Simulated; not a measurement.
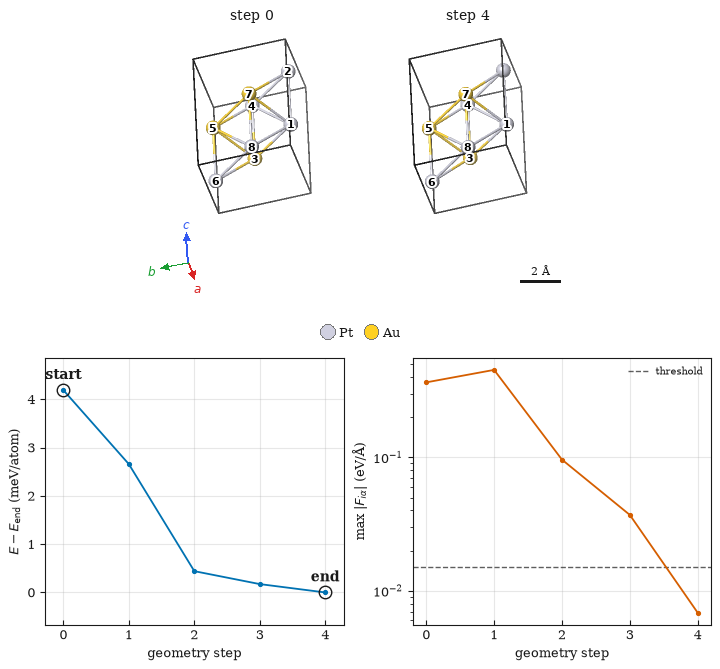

First and last geometry of a relaxation of a crystal of Pt5Au3 (set up in Fmm2), with the history of the run. The picture is a ball-and-stick view of the cell of the calculation, seen from a free direction.

Case: 5 of 8 Au sites taken by Pt, cell and atoms relaxed.

The calculation used an electronic-structure code, DFT PBEsol, scalar-relativistic, plane waves, PAW.

The input:
```yaml
crystal:
  lattice:
    - [2.7606256833, 0.0, 4.7412598315]
    - [2.7606256833, 0.0, -4.7412598315]
    - [-2.7606256833, 4.8384054404, 0.0]
  atoms:
    - { symbol: Pt, position: [0.2925400565, 0.0425400565, 0.3350801129] }
    - { symbol: Pt, position: [0.2925400565, 0.0425400565, 0.8350801129] }
    - { symbol: Au, position: [0.7925400565, 0.5425400565, 0.3350801129] }
    - { symbol: Pt, position: [0.7925400565, 0.5425400565, 0.8350801129] }
    - { symbol: Au, position: [0.7074599435, 0.9574599435, 0.6649198871] }
    - { symbol: Pt, position: [0.7074599435, 0.9574599435, 0.1649198871] }
    - { symbol: Au, position: [0.2074599435, 0.4574599435, 0.6649198871] }
    - { symbol: Pt, position: [0.2074599435, 0.4574599435, 0.1649198871] }
basis:
  ecutwfc: 420
kpoints:
  mp_grid: { grid: [8, 8, 8] }
hamiltonian:
  xc: pbesol
scf:
  occupations: { method: gaussian, width: 0.1 }
output:
  forces: true
  stress: true
  eigenvalues: true
relax:
  adjacent_minimum: "off"
  f_tol: 0.015
  max_steps: 60
  cell: { stress_tol: 0.15 }
```

Run as
```bash
dft run input.yaml --threads 1 --pin off --max-ram 2560MiB --backend cpu --events-out ev --progress --plain --runs-dir out
```

Did the run converge, and what did it change?

The run was cut off at its time limit before it had confirmed the relaxation, so the last structure need not be the relaxed one. The largest moves relative to the cell, 0.061 Å, are those of Pt2 and Pt4. Pt4 goes along [1 1 2]. By element the largest moves are Pt 0.061 Å, Au 0.050 Å. Cell: a = b 5.486 → 5.461 Å (−0.5 %), c 5.571 → 5.586 Å (+0.3 %), γ 119.6° → 119.1°. Volume −0.2 %. Among the contacts that change: Pt2–Pt6 2.858 → 2.788 Å, Pt1–Pt2 2.785 → 2.847 Å, Pt1–Au5 2.858 → 2.805 Å, Pt1–Pt2 (another image) 2.785 → 2.739 Å. The space group stays Fmm2 (No. 42). The energy falls by 4.2 meV per atom in 4 geometry steps. The largest force component goes from 0.36 to 0.0069 eV/Å. The pressure goes from −0.55 to −0.04 GPa.

| step | E − E(0), meV/atom | largest force component, eV/Å | pressure, GPa | volume, Å³/atom |
| --- | --- | --- | --- | --- |
| 0 | 0.00 | 0.3647 | -0.55 | 15.832 |
| 1 | -1.53 | 0.4523 | 1.94 | 15.679 |
| 2 | -3.75 | 0.0962 | -0.35 | 15.818 |
| 3 | -4.02 | 0.0371 | 0.15 | 15.785 |
| 4 | -4.19 | 0.0069 | -0.04 | 15.803 |

The PBEsol cell relaxation behind this (8 atoms in its input) was stopped at its time limit after 6.5 min of wall time on one thread of Intel Xeon Platinum 8375C (Ice Lake), with a peak memory of 1 GiB. The host was shared, and the program was a development build.
